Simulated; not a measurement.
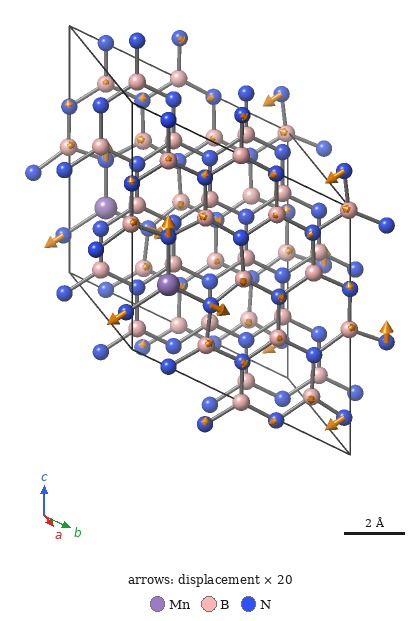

This is a relaxation of a defect cell of composition MnB₂₃N₂₄ (cell charge −1). The starting structure is drawn; orange arrows show the displacements, magnified 20 times.

Style: ball-and-stick. Shown: the cell of the calculation, slightly off an axis.

Case: Mn on a B site (a), charge -1, atoms relaxed at the host's cell.

These are results of an electronic-structure code, DFT PBE, scalar-relativistic, plane waves, PAW, not measurements. Set-up: plane-wave cutoff 420 eV; k-point mesh 3 × 3 × 3; occupations gaussian; smearing width 0.01 eV; collinear spin; atoms relaxed in a fixed cell; force threshold 0.025 eV/Å; at most 45 steps.

Q: What did the optimiser do to the structure, and how much energy did it gain?

A: The energy falls by 0.168 eV per cell of the calculation in 3 accepted moves (4 points after the start). The largest force component goes from 2.2 to 0.01 eV/Å. 1 step only repeated the SCF at the same geometry. The largest moves, 0.039 Å, are those of N atoms. Largest moves by element: N 0.039 Å, B 0.014 Å. Mn stays in place. The lattice vectors keep their values. Among the contacts that change: Mn–N 1.692 → 1.731 Å, B–N 1.407 → 1.383 Å, B–N 1.457 → 1.469 Å, B–N 1.420 → 1.411 Å. Among the angles between lasting bonds that change: B–N–B 133.1° → 135.1°. Cost: 6.7 min on 4 threads of Arm Neoverse V1, with other jobs on the host, peak memory 2.3 GiB.

Limits of the set-up: the periodic images lie only 8.4 Å apart, so the values are limited by the cell's size; the cell is charged, on a uniform background, and energies carry no finite-size correction.
